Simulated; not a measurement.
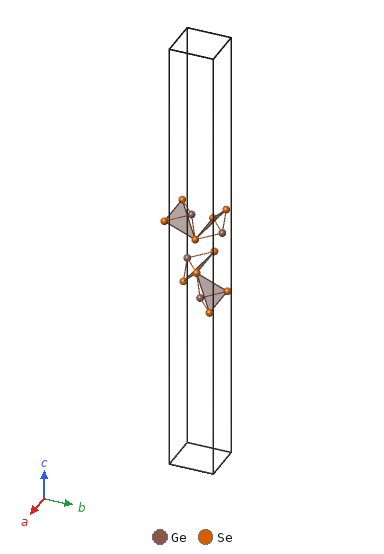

Shown here is a polyhedral view of the crystal, taken from a general direction. The simulation cell is drawn as a box. Some atoms of the next cells are drawn as well.

- The solid is GeSe.
- Content of the cell: 4 Ge, 4 Se (Z = 4).

The model was built from a structure as deposited in the Crystallography Open Database, from which, or from its relaxed cell, a slab was cut. The atoms were relaxed in a fixed cell with DFT PBE+D3(BJ), scalar-relativistic, plane waves, PAW.

Cost: the PBE+D3(BJ) relaxation behind this (8 atoms in its input) took 86 s on 4 threads of Intel Xeon 6975P-C (Granite Rapids), with a peak memory of 2.2 GiB. The host was shared, and the program was a development build.
